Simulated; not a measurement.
```
CELL_PARAMETERS angstrom
-3.21837 5.57438 5.24317
-3.21837 -5.57438 5.24317
6.43674 0.00000 5.24317
ATOMIC_POSITIONS crystal
Zn 0.33411 0.66745 0.50078
Ga 0.66534 0.50023 0.33284
Ga 0.00087 0.83325 0.66563
Ga 0.16689 0.49950 0.83200
Ga 0.49992 0.83230 0.16754
Ga 0.16617 0.99867 0.33356
Ga 0.49896 0.33421 0.66659
Ga 0.83321 0.66623 0.99961
Ga 0.83294 0.16654 0.49956
Ga 0.33289 0.16628 0.99988
Ga 0.66628 0.99961 0.83294
Ga 0.00001 0.33334 0.16667
Ga 0.66589 0.83305 0.50113
Ga 0.99974 0.66708 0.33364
Ga 0.33446 0.99922 0.66638
Ga 0.49972 0.66780 0.83255
Ga 0.83310 0.99941 0.16637
Ga 0.49944 0.16600 0.33330
Ga 0.83266 0.49996 0.66611
Ga 0.16663 0.83277 0.99933
Ga 0.16698 0.33308 0.50041
Ga 0.66608 0.33304 0.99976
Ga 0.99970 0.16643 0.83275
Ga 0.33374 0.50031 0.16641
N 0.46248 0.79582 0.62915
N 0.79118 0.62480 0.45835
N 0.12563 0.95893 0.79192
N 0.29147 0.62501 0.95784
N 0.62560 0.95859 0.29230
N 0.29168 0.12451 0.45814
N 0.62525 0.45897 0.79227
N 0.95857 0.79172 0.12446
N 0.95780 0.29190 0.62506
N 0.45839 0.29113 0.12524
N 0.79190 0.12523 0.95857
N 0.12509 0.45842 0.29176
N 0.46186 0.62361 0.28529
N 0.79248 0.45804 0.12479
N 0.11862 0.79520 0.45694
N 0.29028 0.45195 0.62853
N 0.62619 0.79232 0.95928
N 0.29195 0.95824 0.12515
N 0.62491 0.29182 0.45862
N 0.95849 0.62529 0.79158
N 0.95812 0.12581 0.29137
N 0.45899 0.12595 0.79286
N 0.79261 0.95952 0.62566
N 0.12471 0.29146 0.95915
```

Spin-polarised.

Method: DFT PBE, scalar-relativistic, plane waves, PAW.

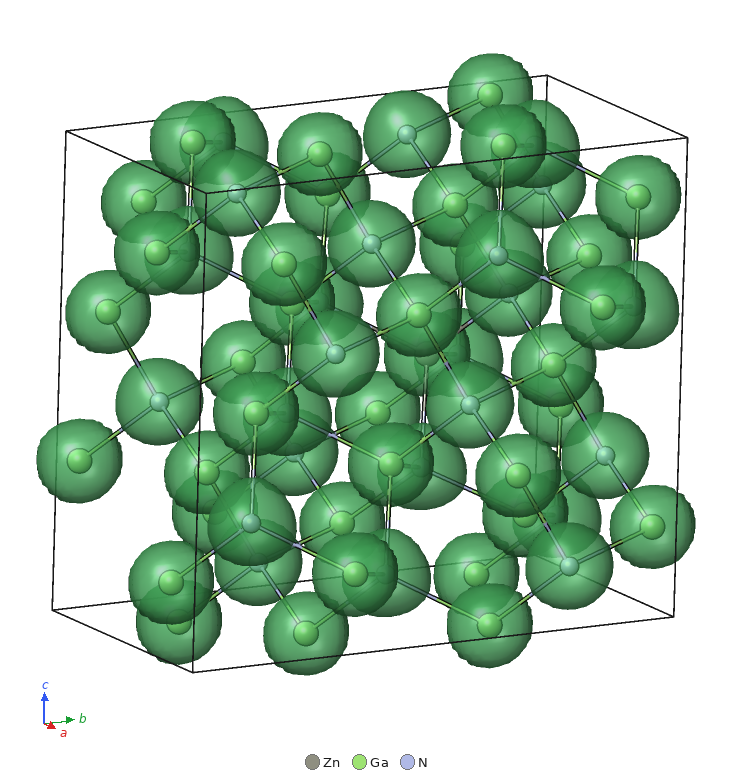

ZnGa23N24 (cell with a defect). Isosurface of the valence electron density at 1 e/Å³ (green), seen slightly off an axis. Sticks mark near contacts.

In a PAW calculation such maps are meaningful between the atoms, not at the nuclei.

Which contacts does the surface bridge?

Answer. At this value the density breaks into separate islands; it holds about 70 % of the electrons treated as valence (semicore included). It bridges none of the near contacts. It is pinched off along the shortest Ga–N (1.94 Å), Zn–N (2.02 Å) and Ga–N (1.98 Å) contacts. On the grid the lowest density along these lines, outside the cores, is 0.74 e/Å³ (Ga–N, 1.94 Å), 0.6 e/Å³ (Zn–N, 2.02 Å) and 0.68 e/Å³ (Ga–N, 1.98 Å).

Does the calculation give a band gap?

Answer. It has no gap at the Fermi level in this calculation.

Run time: a run of the PBE relaxation behind this (48 atoms in its input) took 4.2 min of wall time on 4 threads of Arm Neoverse V1, with a peak memory of 3 GiB. The command was `dft run input.yaml --threads 4 --pin off --max-ram 6144MiB --backend cpu --events-out ev --progress --plain --runs-dir out`. The host was shared, and the program was a development build.
